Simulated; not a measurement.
Single-point calculation of NiSi

- system: NiSi (Pmmn, 4 atoms in the cell)
- method: DFT PBE, scalar-relativistic, plane waves, PAW, no spin polarisation

The structure derives from an entry of the Crystallography Open Database. Figures and captions count atoms from 1; the log counts them from 0 in places.

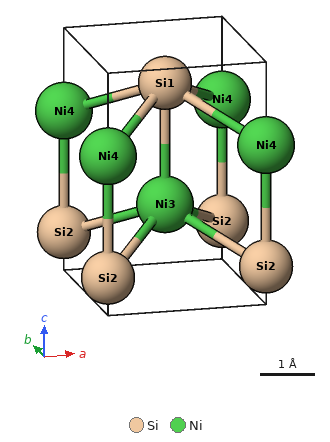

Fig. 1: The structure (ball-and-stick view of the cell of the calculation, seen slightly off an axis; atoms are numbered from 1 in the order of the input). An atom can appear more than once, as a periodic image. Near neighbours in the periodic cell (some may lie outside the picture): Si has 6 Ni at 2.35 to 2.40 Å; Ni has 6 Si at 2.35 to 2.40 Å.

Results in brief:

```csv
quantity,value
outcome,converged
space group (tolerance 0.01 Å),Pmmn (59)
electrons treated,44
free energy,−12952.8812 eV
Fermi energy,15.570 eV
gap on the k-point mesh,none (metallic)
pressure,−0.04 GPa
largest force (length of the vector),0.007 eV/Å
hardware,"1 thread of Arm Neoverse V1, 24 GiB of memory available, shared host"
wall time,38 s
peak memory,0.62 GiB
```

Remarks:

The run has no spin polarisation, so a magnetic state may lie lower.

The input:
```yaml
crystal:
  lattice:
    - [3.0552835648, 0.0, 0.0]
    - [0.0, 3.2583147277, 0.0]
    - [0.0, 0.0, 4.7093899524]
  atoms:
    - { symbol: Si, position: [0.5, 0.5, 0.8431827238] }
    - { symbol: Si, position: [0.0, 0.0, 0.1568172762] }
    - { symbol: Ni, position: [0.5, 0.5, 0.3423059774] }
    - { symbol: Ni, position: [0.0, 0.0, 0.6576940226] }
basis:
  ecutwfc: 420
kpoints:
  mp_grid: { grid: [16, 14, 10] }
hamiltonian:
  xc: pbe
scf:
  occupations: { method: gaussian, width: 0.15 }
output:
  forces: true
  stress: true
  eigenvalues: true
  write_density: true
  write_potential: true
  elf: true
  volumetric_format: npy
```

Launch command:
```bash
dft run input.yaml --threads 1 --pin off --max-ram 2560MiB --backend cpu --events-out ev --progress --plain --runs-dir out
```

Log:
```
Engine: dft, aarch64-unknown-linux-gnu
Pseudopotentials: kind: paw
Pseudopotential: Si, paw, valence charge 4, recommended cutoff 420 eV (normal), Si.paw
Pseudopotential: Ni, paw, valence charge 18, recommended cutoff 420 eV (normal), Ni.paw
Functional definition: PBE
  parameter kappa = 0.804
  parameter beta = 0.06672455060314922
  exchange = pbe_x(kappa = kappa, mu = beta*pi^2/3)
  correlation = pbe_c(beta = beta)
Crystal: 4 atoms, lattice volume = 46.882 Å³
Basis set: ecut = 420 eV, 919 PW (Γ), exchange–correlation on 48×48×64 points (8 copies of the dense FFT grid, shifted against one another)
Bands: 27, of which v1, the nominal top of the filled ones, is band 22 counted from 1 (21 counted from 0)
Symmetry: 8 space group operations
Space group: Pmmn (ITA 59), of the structure as read, at distance tolerance 3.6e-5 Å
k-points: 432 of 2240
Non-local potential: Si, projectors of the file, l = 0: 2, l = 1: 2, l = 2: 2
Non-local potential: Ni, projectors of the file, l = 0: 3, l = 1: 2, l = 2: 3, l = 3: 1
PAW form: soft (Blöchl's): semilocal exchange-correlation on the pseudo side does not see the compensation charge
PAW one-centre angular grid: Si, 110 points (default); XC on 64 Gauss nodes
PAW one-centre angular grid: Ni, 590 points (default); XC on 64 Gauss nodes
Initial density: superposition of atomic densities (neutral atoms: chi_scale 0, normalization atom), corrected by the library's trained network
Initial wavefunctions: pseudopotential atomic-orbital guess
Functional: x = pbe(κ = 0.804, μ = 0.2195149727645171), c = pbe(β = 0.06672455060314922)
SCF iter   1: F=—  HF=-12952.882509 eV  |F-HF|=—  |Δ(HF+E_count)|=         —  Δρ=4.88e-3  dr2=3.88e-3  ethr=1.77e-3  ⟨swp⟩=5.2  Hψ=48426  notcnv=0
preconditioner: auto → Kerker (q_TF=auto, 2.700 Å⁻¹)  [metal: Δε(μ)=0.008 eV  Ē_g=7.355 eV  σ=0.150 eV  W_gap=0.03  n_scr=16 (ndim 8)  ℏωp=28.7 eV  f_vac=0.000  D(μ)=1.14/eV (n_scr^D=6)]
SCF iter   2: F=—  HF=-12952.881587 eV  |F-HF|=—  |Δ(HF+E_count)|=   9.22e-4  Δρ=2.43e-3  dr2=1.34e-3  ethr=8.83e-6  ⟨swp⟩=2.0  Hψ=20484  notcnv=0
SCF iter   3: F=—  HF=-12952.881277 eV  |F-HF|=—  |Δ(HF+E_count)|=   3.10e-4  Δρ=6.82e-4  dr2=1.64e-4  ethr=3.05e-6  ⟨swp⟩=2.4  Hψ=17267  notcnv=0
SCF iter   4: F=—  HF=-12952.881252 eV  |F-HF|=—  |Δ(HF+E_count)|=   2.51e-5  Δρ=1.80e-4  dr2=1.79e-5  ethr=3.72e-7  ⟨swp⟩=2.6  Hψ=19581  notcnv=0
SCF iter   5: F=—  HF=-12952.881246 eV  |F-HF|=—  |Δ(HF+E_count)|=   5.72e-6  Δρ=8.07e-5  dr2=2.54e-6  ethr=4.06e-8  ⟨swp⟩=2.0  Hψ=17391  notcnv=0
SCF iter   6: F=—  HF=-12952.881246 eV  |F-HF|=—  |Δ(HF+E_count)|=   2.56e-7  Δρ=1.42e-5  dr2=1.44e-7  ethr=5.77e-9  ⟨swp⟩=1.2  Hψ=11871  notcnv=0
SCF iter   7: F=-12952.881246 eV  HF=-12952.881246 eV  |F-HF|=3.55e-9  |Δ(HF+E_count)|=   2.35e-8  Δρ=3.63e-6  dr2=3.95e-9  ethr=2.27e-10  ⟨swp⟩=9.3  Hψ=76620  notcnv=0
SCF 1 converged in 7 iterations: F = -12952.881246 eV  dr2 = 3.95e-9
  greatest PAW one-centre occupation: 1.001 electrons in one spin orbital (limit 2), on the Ni atom at site 3 (counted from 0), in its partial waves of l = 1
```

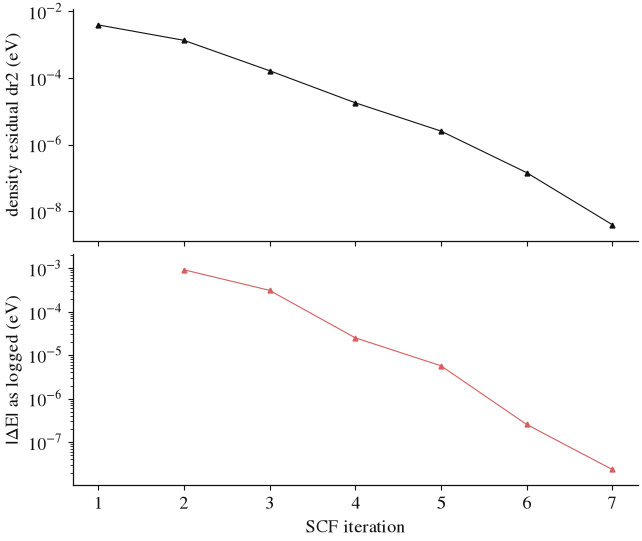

Fig. 2: Convergence of the self-consistent field: density residual dr2 and size of the energy change against the SCF iteration. The residual falls at every step.

```
SCF converged after 7 iterations
Free energy (F): -12952.881246 eV
Harris-Foulkes:  -12952.881246 eV  (|F-HF|=3.55e-9)
Internal energy: -12952.868466 eV  (E = F + TS)
E sigma→0 (E₀):  -12952.874856 eV
Entropy (-TS):   -0.012780 eV (-3.195 meV/atom)
Fermi energy:    15.570177 eV
--- Per-component energies (eV) ---
  E_band       = -617.609264
  E_kinetic    = 656.310607
  E_local      = -8952.425360  (includes V_loc(G=0)·N_el)
  E_nonlocal   = 1321.461072
  E_hartree    = 3867.859246
  E_xc         = -284.570919
  E_vxc        = -318.485615  (∫ρ·V_xc dr)
  E_paw        = -4287.171935  (= ΣΔE_a)
  E_vpaw       = -1060.194131  (= ΣTr[D̂ρ^β])
  E_aug_tail   = 0.001096  (compensation charges beyond the density's cutoff)
  E_ewald      = -5274.332273
  E_smearing   = -0.012780  (= −TS)
  E_closure    = 0.000000  (closes the sum)
  Σ components = -12952.881246   (vs F -12952.881246, Δ=0.00e0)
--- Forces (eV/Å), atoms counted from 1 ---
  atom   1  Si     0.00000000     0.00000000    -0.00733712
  atom   2  Si     0.00000000     0.00000000     0.00733712
  atom   3  Ni     0.00000000     0.00000000    -0.00014787
  atom   4  Ni     0.00000000     0.00000000     0.00014787
  max |Σ_I F_I| component: 0.00e0 eV/Å
--- Stress (GPa, compression-positive) ---
       -0.410707       0.000000       0.000000
        0.000000       0.283927       0.000000
        0.000000       0.000000       0.012360
  P = ⅓ Tr σ = -0.0381 GPa (-0.381 kbar)
--- Band table (eV; the first three rows and the last of 432) ---
  k-point 0: bands = ["-88.3484", "-88.3404", "-48.8666", "-48.8419", "-48.7386", "-48.7066", "-48.6859", "-48.6588", "1.7884", "7.5229", "9.1569", "11.4964", "12.1183", "12.5739", "12.7829", "12.9126", "13.0080", "13.0702", "13.2783", "13.6319", "13.6533", "14.6480", "16.1340", "18.6450", "20.4820", "20.9738", "22.1513"]
  k-point 1: bands = ["-88.3484", "-88.3404", "-48.8666", "-48.8420", "-48.7386", "-48.7066", "-48.6859", "-48.6588", "1.8421", "7.1615", "9.3946", "11.5165", "12.1031", "12.5739", "12.7870", "12.9547", "12.9914", "13.0092", "13.2376", "13.6273", "13.8527", "14.8076", "16.2545", "18.6041", "20.4663", "20.6278", "21.8642"]
  k-point 2: bands = ["-88.3484", "-88.3404", "-48.8666", "-48.8421", "-48.7386", "-48.7067", "-48.6859", "-48.6588", "1.9964", "6.4591", "9.7671", "11.5707", "12.0611", "12.5744", "12.7980", "12.8891", "12.9203", "12.9938", "13.1397", "13.6152", "14.5241", "15.2183", "16.5880", "18.4972", "19.8811", "20.4269", "21.2044"]
  k-point 431: bands = ["-88.3436", "-88.3436", "-48.8533", "-48.8533", "-48.7335", "-48.7335", "-48.6755", "-48.6755", "8.2716", "8.2716", "8.9586", "8.9586", "10.7125", "10.7125", "12.0129", "12.0129", "12.8879", "12.8879", "13.6440", "13.6440", "13.9914", "13.9914", "15.2252", "15.2252", "16.4981", "16.4981", "23.7621"]
```

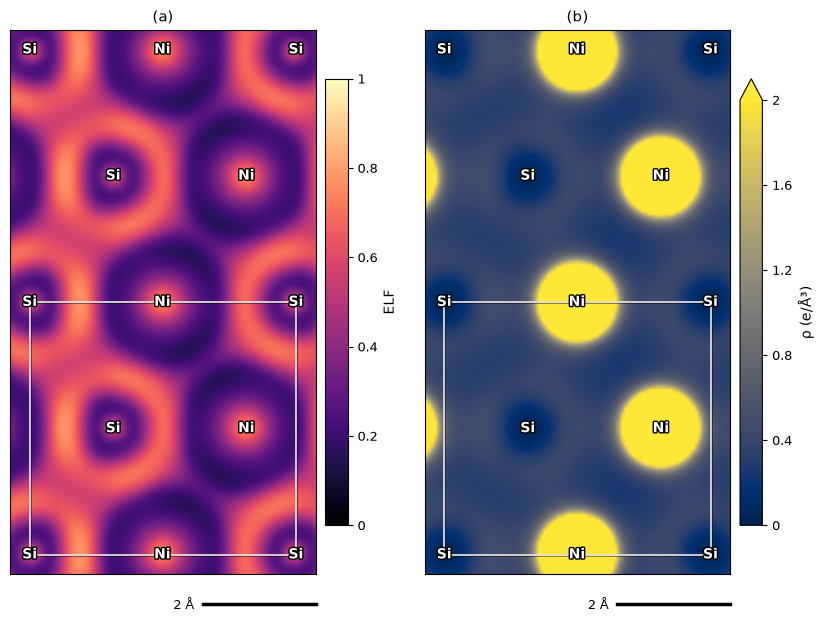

Fig. 3: (a) electron localisation function; (b) valence electron density on the (110) plane of the conventional cell. Si–Ni (2.36 Å): the density is about 0.41 e/Å³ at the midpoint; the ELF is about 0.45 at the midpoint. Si–Ni (2.40 Å): ρ is about 0.41 e/Å³ halfway; the ELF is about 0.50 at the midpoint. Away from the nuclei the density in this plane falls to 0.25 e/Å³ at its lowest. The strong features right at Ni lie inside the PAW spheres (semicore, d or f shells) and say nothing about bonding. The fields are those of the smooth PAW valence density.
